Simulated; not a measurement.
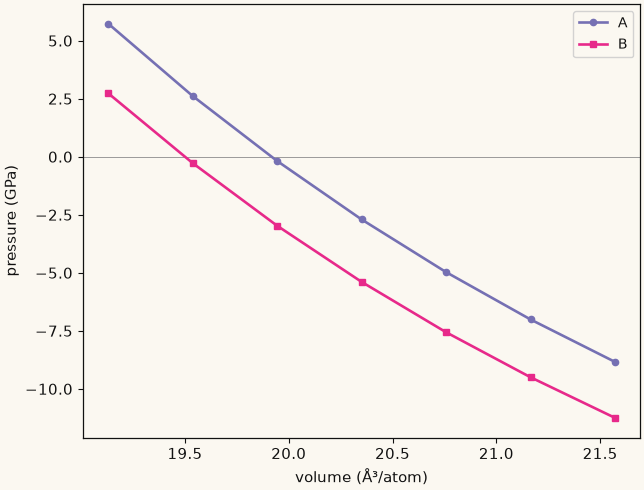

The picture above shows the pressure against volume, with one curve for each functional, for TaS₂ (space group R3m). The labels are replaced by letters. In alphabetical order the cases are: LDA; PBEsol.

Calculation: all-electron LAPW DFT, no spin polarisation; energies at scaled volumes of the given cell, shape and fractions fixed, counted from the fit's minimum, third-order Birch-Murnaghan fit. All runs: no spin polarisation.

k mesh 9×9×9; occupations Fermi–Dirac; smearing width 0.05 eV; potentials all electron LAPW, scalar relativistic.

Q: Which letter stands for which functional?

A: A: PBEsol; B: LDA.

Note: the atomic fractions, and in a volume scan the shape, are frozen while scaling, which makes layered, chain and framework solids too stiff.

Wall time of the runs with 3 atoms in the input: LDA equation of state, 5 min; PBEsol equation of state, 5.4 min. They ran on 2 threads of Intel Xeon Platinum 8375C (Ice Lake). This isn't a like-for-like benchmark. The hosts were shared, and the program was a development build.
